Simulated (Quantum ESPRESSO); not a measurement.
Relaxation of cell and atoms of MoSe2 (part 1 of 2)

- system: MoSe2 (P6₃/mmc, 6 atoms in the cell)
- method: Kohn-Sham DFT of a periodic cell, B86bPBE, PseudoDojo 0.4.1 SR PBE standard, no spin polarisation (Quantum ESPRESSO 7.5)

The structure derives from an entry of the Crystallography Open Database.

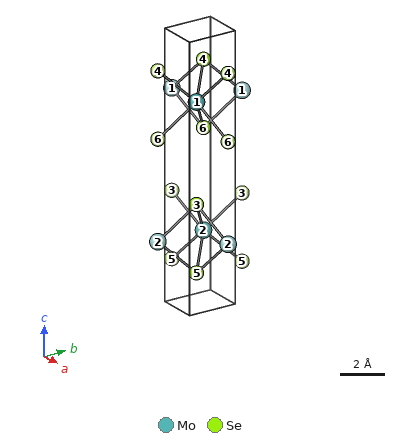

Figure 1. The structure as given in the input (ball-and-stick view of the cell of the calculation, seen slightly off an axis; neighbours outside the cell are drawn fainter; atoms are numbered from 1 in the order of the input). Near neighbours in the crystal (not all of them lie inside the picture): Mo has 6 Se at 2.49 Å; Se has 3 Mo at 2.49 Å.

The input
```
&CONTROL
  calculation = 'vc-relax'
  prefix = 'pwscf'
  outdir = './tmp'
  pseudo_dir = './pseudo'
  tprnfor = .true.
  tstress = .true.
  disk_io = 'low'
  nstep = 40
  forc_conv_thr = 0.0004
  etot_conv_thr = 1d-05
/
&SYSTEM
  ibrav = 0
  nat = 6
  ntyp = 2
  ecutwfc = 86
  nbnd = 60
  input_dft = 'b86bpbe'
  occupations = 'smearing'
  smearing = 'fd'
  degauss = 0.00367493
/
&ELECTRONS
  conv_thr = 1.2d-09
  electron_maxstep = 120
  mixing_beta = 0.5
/
&IONS
  ion_dynamics = 'bfgs'
/
&CELL
  cell_dynamics = 'bfgs'
  press = 0
  press_conv_thr = 0.3
/
ATOMIC_SPECIES
Mo    95.9500 Mo.upf
Se    78.9710 Se.upf
CELL_PARAMETERS angstrom
   3.2880000000    0.0000000000    0.0000000000
  -1.6440000000    2.8474915276    0.0000000000
   0.0000000000    0.0000000000   12.9000000000
ATOMIC_POSITIONS crystal
Mo     0.6666666667    0.3333333333    0.7500000000
Mo     0.3333333333    0.6666666667    0.2500000000
Se     0.6666666667    0.3333333333    0.3750000000
Se     0.3333333333    0.6666666667    0.8750000000
Se     0.6666666667    0.3333333333    0.1250000000
Se     0.3333333333    0.6666666667    0.6250000000
K_POINTS automatic
6 6 1 0 0 0
```

Launch command:
```bash
OMP_NUM_THREADS=1 pw.x -in pw.in > pw.out
```

What the program printed
```
This program is part of the open-source Quantum ESPRESSO suite
     for quantum simulation of materials; please cite
         "P. Giannozzi et al., J. Phys.:Condens. Matter 21 395502 (2009);
         "P. Giannozzi et al., J. Phys.:Condens. Matter 29 465901 (2017);
         "P. Giannozzi et al., J. Chem. Phys. 152 154105 (2020);
          URL
     in publications or presentations arising from this work. More details at

     IMPORTANT: XC functional enforced from input :
     Exchange-correlation= B86BPBE
                           (   1   4  22   4   0   0   0)
     Any further DFT definition will be discarded
     Please, verify this is what you really want

     Message from routine setup:
     using ibrav=0 with symmetry is DISCOURAGED, use correct ibrav instead

     G-vector sticks info
     --------------------
     sticks:   dense  smooth     PW     G-vecs:    dense   smooth      PW
     Sum         925     925    253                87911    87911   13493

     Using Slab Decomposition

     bravais-lattice index     =            0
     lattice parameter (alat)  =       6.2134  a.u.
     unit-cell volume          =     815.0431 (a.u.)^3
     number of atoms/cell      =            6
     number of atomic types    =            2
     number of electrons       =        92.00
     number of Kohn-Sham states=           60
     kinetic-energy cutoff     =      86.0000  Ry
     charge density cutoff     =     344.0000  Ry
     scf convergence threshold =      1.2E-09
     mixing beta               =       0.5000
     number of iterations used =            8  plain     mixing
     energy convergence thresh.=      1.0E-05
     force convergence thresh. =      4.0E-04
     press convergence thresh. =      3.0E-01
     Exchange-correlation= B86BPBE
                           (   1   4  22   4   0   0   0)
     nstep                     =           40

     celldm(1)=   6.213419  celldm(2)=   0.000000  celldm(3)=   0.000000
     celldm(4)=   0.000000  celldm(5)=   0.000000  celldm(6)=   0.000000

     crystal axes: (cart. coord. in units of alat)
               a(1) = (   1.000000   0.000000   0.000000 )
               a(2) = (  -0.500000   0.866025   0.000000 )
               a(3) = (   0.000000   0.000000   3.923358 )

     reciprocal axes: (cart. coord. in units 2 pi/alat)
               b(1) = (  1.000000  0.577350 -0.000000 )
               b(2) = (  0.000000  1.154701  0.000000 )
               b(3) = (  0.000000 -0.000000  0.254884 )

     PseudoPot. # 1 for Mo read from file:
     Mo.upf
     Pseudo is Norm-conserving + core correction, Zval = 14.0
     Generated using ONCVPSP code by D. R. Hamann
     Using radial grid of 1640 points,  6 beta functions with:
                l(1) =   0
                l(2) =   0
                l(3) =   1
                l(4) =   1
                l(5) =   2
                l(6) =   2

     PseudoPot. # 2 for Se read from file:
     Se.upf
     Pseudo is Norm-conserving + core correction, Zval = 16.0
     Generated using ONCVPSP code by D. R. Hamann
     Using radial grid of 1214 points,  6 beta functions with:
                l(1) =   0
                l(2) =   0
                l(3) =   1
                l(4) =   1
                l(5) =   2
                l(6) =   2

     atomic species   valence    mass     pseudopotential
     Mo               14.00    95.95000     Mo( 1.00)
     Se               16.00    78.97100     Se( 1.00)

     24 Sym. Ops., with inversion, found (12 have fractional translation)

   Cartesian axes

     site n.     atom                  positions (alat units)
         1        Mo     tau(   1) = (   0.5000000   0.2886751   2.9425182  )
         2        Mo     tau(   2) = (  -0.0000000   0.5773503   0.9808394  )
         3        Se     tau(   3) = (   0.5000000   0.2886751   1.4712591  )
         4        Se     tau(   4) = (  -0.0000000   0.5773503   3.4329380  )
         5        Se     tau(   5) = (   0.5000000   0.2886751   0.4904197  )
         6        Se     tau(   6) = (  -0.0000000   0.5773503   2.4520985  )

     number of k points=     7  Fermi-Dirac smearing, width (Ry)=  0.0037
                       cart. coord. in units 2pi/alat
        k(    1) = (   0.0000000   0.0000000   0.0000000), wk =   0.0555556
        k(    2) = (   0.0000000   0.1924501   0.0000000), wk =   0.3333333
        k(    3) = (   0.0000000   0.3849002   0.0000000), wk =   0.3333333
        k(    4) = (   0.0000000  -0.5773503   0.0000000), wk =   0.1666667
        k(    5) = (   0.1666667   0.2886751   0.0000000), wk =   0.3333333
        k(    6) = (   0.1666667   0.4811252   0.0000000), wk =   0.6666667
        k(    7) = (   0.3333333   0.5773503   0.0000000), wk =   0.1111111

     Dense  grid:    87911 G-vectors     FFT dimensions: (  40,  40, 144)

     Initial potential from superposition of free atoms

     starting charge      91.9968, renormalised to      92.0000
     Starting wfcs are   56 randomized atomic wfcs +    4 random wfcs

     Self-consistent Calculation

     iteration #  1     ecut=    86.00 Ry     beta= 0.50
     Davidson diagonalization with overlap
     ethr =  1.00E-02,  avg # of iterations =  5.6

     Threshold (ethr) on eigenvalues was too large:
     Diagonalizing with lowered threshold

     Davidson diagonalization with overlap
     ethr =  5.77E-04,  avg # of iterations =  1.7

     total energy              =   -1251.77718944 Ry
     estimated scf accuracy    <       0.54129120 Ry

     iteration #  2     ecut=    86.00 Ry     beta= 0.50
     Davidson diagonalization with overlap
     ethr =  5.88E-04,  avg # of iterations =  4.4

     total energy              =   -1251.66092221 Ry
     estimated scf accuracy    <       1.98803220 Ry

     iteration #  3     ecut=    86.00 Ry     beta= 0.50
     Davidson diagonalization with overlap
     ethr =  5.88E-04,  avg # of iterations =  2.7

     total energy              =   -1251.97223970 Ry
     estimated scf accuracy    <       0.09328049 Ry

     iteration #  4     ecut=    86.00 Ry     beta= 0.50
     Davidson diagonalization with overlap
     ethr =  1.01E-04,  avg # of iterations =  2.6

     total energy              =   -1251.97980476 Ry
     estimated scf accuracy    <       0.00395517 Ry

     iteration #  5     ecut=    86.00 Ry     beta= 0.50
     Davidson diagonalization with overlap
     ethr =  4.30E-06,  avg # of iterations = 10.1

     total energy              =   -1251.98035194 Ry
     estimated scf accuracy    <       0.00068151 Ry

     iteration #  6     ecut=    86.00 Ry     beta= 0.50
     Davidson diagonalization with overlap
     ethr =  7.41E-07,  avg # of iterations =  2.0

     total energy              =   -1251.98047936 Ry
     estimated scf accuracy    <       0.00007327 Ry

     iteration #  7     ecut=    86.00 Ry     beta= 0.50
     Davidson diagonalization with overlap
     ethr =  7.96E-08,  avg # of iterations =  1.9

     total energy              =   -1251.98048912 Ry
     estimated scf accuracy    <       0.00000041 Ry

     iteration #  8     ecut=    86.00 Ry     beta= 0.50
     Davidson diagonalization with overlap
     ethr =  4.43E-10,  avg # of iterations =  4.4

     total energy              =   -1251.98048944 Ry
     estimated scf accuracy    <       0.00000003 Ry

     iteration #  9     ecut=    86.00 Ry     beta= 0.50
     Davidson diagonalization with overlap
     ethr =  2.81E-11,  avg # of iterations =  2.6

     total energy              =   -1251.98048944 Ry
     estimated scf accuracy    <          1.6E-09 Ry

     iteration # 10     ecut=    86.00 Ry     beta= 0.50
     Davidson diagonalization with overlap
     ethr =  1.70E-12,  avg # of iterations =  3.3

     End of self-consistent calculation

          k = 0.0000 0.0000 0.0000 ( 10961 PWs)   bands (ev):

   -48.2283 -48.2283 -34.9053 -34.9053 -34.9053 -34.9053 -34.9048 -34.9048
   -34.9048 -34.9048 -34.8522 -34.8522 -34.8520 -34.8520 -34.8508 -34.8508
   -34.8506 -34.8506 -34.8316 -34.8314 -34.8283 -34.8281 -22.4016 -22.4015
   -22.2221 -22.2221 -22.2221 -22.2221  -1.9879  -1.7581  -0.8781  -0.5112
     6.4652   7.4819   9.7979  10.1677  10.1677  10.1804  10.1804  11.2298
    11.2298  11.2686  11.2686  12.0226  12.2294  13.1039  15.5052  15.5052
    15.5562  15.5562  15.7818  15.7818  15.9560  15.9560  18.3083  18.7042
    21.0205  21.2255  21.4517  22.9968

          k = 0.0000 0.1925 0.0000 ( 10950 PWs)   bands (ev):

   -48.2222 -48.2222 -34.9050 -34.9050 -34.9049 -34.9049 -34.9042 -34.9041
   -34.9037 -34.9037 -34.8524 -34.8522 -34.8522 -34.8520 -34.8514 -34.8512
   -34.8509 -34.8507 -34.8311 -34.8309 -34.8277 -34.8275 -22.3856 -22.3855
   -22.2928 -22.2928 -22.2380 -22.2380  -1.6081  -1.3864  -0.6721  -0.3441
     6.8938   7.8816   9.2372   9.3274   9.3898  10.1231  10.5381  10.5710
    10.6823  10.7368  11.2988  11.9922  12.2641  12.4221  14.6961  14.9566
    15.2315  15.2726  15.3126  15.4582  15.9687  16.1395  19.8023  20.2542
    21.5278  22.0534  22.2509  22.5035

          k = 0.0000 0.3849 0.0000 ( 10998 PWs)   bands (ev):

   -48.2100 -48.2100 -34.9053 -34.9052 -34.9045 -34.9044 -34.9019 -34.9018
   -34.9015 -34.9015 -34.8528 -34.8526 -34.8526 -34.8525 -34.8522 -34.8521
   -34.8512 -34.8509 -34.8300 -34.8299 -34.8265 -34.8264 -22.4315 -22.4315
   -22.3535 -22.3535 -22.2696 -22.2696  -0.6995  -0.5238  -0.1823   0.0314
     7.2059   7.5773   8.2023   8.3294   8.5471   8.9515   9.8792   9.9506
    10.7453  11.3208  11.3224  11.4326  11.4397  11.6563  14.3773  14.5718
    14.7324  15.0959  15.4130  16.4197  16.5067  16.8695  19.4222  20.0175
    20.3675  20.4266  20.5096  21.7216

          k = 0.0000-0.5774 0.0000 ( 11018 PWs)   bands (ev):

   -48.2039 -48.2039 -34.9054 -34.9054 -34.9042 -34.9041 -34.9007 -34.9007
   -34.9004 -34.9004 -34.8532 -34.8531 -34.8530 -34.8528 -34.8522 -34.8520
   -34.8513 -34.8510 -34.8295 -34.8294 -34.8259 -34.8258 -22.4997 -22.4997
   -22.3374 -22.3374 -22.2853 -22.2853  -0.1031  -0.0112   0.1384   0.2277
     6.6006   6.8682   7.6047   7.7689   8.2745   8.8892   9.5566   9.6334
    10.6397  10.8722  11.7000  11.7924  11.8951  11.8981  14.4604  14.5059
    14.8272  15.0843  15.8486  16.6477  16.9987  17.0999  17.9562  18.3319
    19.6503  20.5203  20.6674  20.7667

          k = 0.1667 0.2887 0.0000 ( 10949 PWs)   bands (ev):

   -48.2131 -48.2131 -34.9049 -34.9048 -34.9044 -34.9043 -34.9027 -34.9026
   -34.9024 -34.9023 -34.8530 -34.8527 -34.8522 -34.8521 -34.8519 -34.8518
   -34.8512 -34.8510 -34.8303 -34.8301 -34.8268 -34.8267 -22.3842 -22.3842
   -22.3616 -22.3615 -22.2749 -22.2749  -0.9560  -0.7612  -0.3174  -0.0651
     7.3842   8.0087   8.6688   8.7332   8.8644   9.1067   9.3152   9.8041
    10.6983  10.7024  11.5540  11.7873  11.7985  11.8004  13.9900  14.7228
    14.7571  14.7629  15.2340  15.4630  16.4749  17.0494  20.8475  20.9215
    21.4189  21.7871  22.1759  22.2919

          k = 0.1667 0.4811 0.0000 ( 10977 PWs)   bands (ev):

   -48.2039 -48.2039 -34.9046 -34.9046 -34.9036 -34.9035 -34.9013 -34.9013
   -34.9012 -34.9012 -34.8536 -34.8533 -34.8529 -34.8528 -34.8516 -34.8516
   -34.8515 -34.8513 -34.8295 -34.8294 -34.8259 -34.8259 -22.4652 -22.4652
   -22.3374 -22.3374 -22.3208 -22.3208  -0.1358  -0.0269   0.1320   0.2486
     7.1065   7.3377   7.7024   7.7662   8.5229   9.0249   9.1830   9.6077
    10.0867  10.3424  10.7919  11.1176  12.0331  12.1566  14.3169  14.6686
    14.8860  15.2181  15.3114  16.0796  16.4491  17.3587  18.8339  19.4378
    20.6320  21.1763  21.8431  22.2854

          k = 0.3333 0.5774 0.0000 ( 10941 PWs)   bands (ev):

   -48.2009 -48.2009 -34.9032 -34.9032 -34.9023 -34.9023 -34.9021 -34.9021
   -34.9018 -34.9018 -34.8541 -34.8538 -34.8527 -34.8527 -34.8521 -34.8517
   -34.8512 -34.8512 -34.8292 -34.8292 -34.8256 -34.8256 -22.4349 -22.4349
   -22.3940 -22.3940 -22.3294 -22.3294   0.2011   0.2011   0.3455   0.3455
     7.2270   7.3931   7.8658   7.8658   8.3232   8.5748   9.0913   9.0913
     9.4553   9.4553  10.6452  10.6452  12.4396  12.6100  13.9863  13.9863
    14.8672  15.7641  15.7641  15.8629  17.1546  17.1546  18.4795  19.7963
    19.7963  20.2235  22.6605  22.8847

     the Fermi energy is    13.4886 ev

!    total energy              =   -1251.98048944 Ry
     estimated scf accuracy    <          8.5E-10 Ry
     smearing contrib. (-TS)   =      -0.00000183 Ry
     internal energy E=F+TS    =   -1251.98048761 Ry

     The total energy is F=E-TS. E is the sum of the following terms:
     one-electron contribution =    -648.79826894 Ry
     hartree contribution      =     355.96515217 Ry
     xc contribution           =    -236.04077687 Ry
     ewald contribution        =    -723.10659396 Ry

     convergence has been achieved in  10 iterations

     Forces acting on atoms (cartesian axes, Ry/au):
```

Time and hardware: the B86bPBE cell relaxation behind this (6 atoms in its input) took 17 min (wall time) on one thread of Arm Neoverse V1. The host was shared with other jobs, which can slow a run.
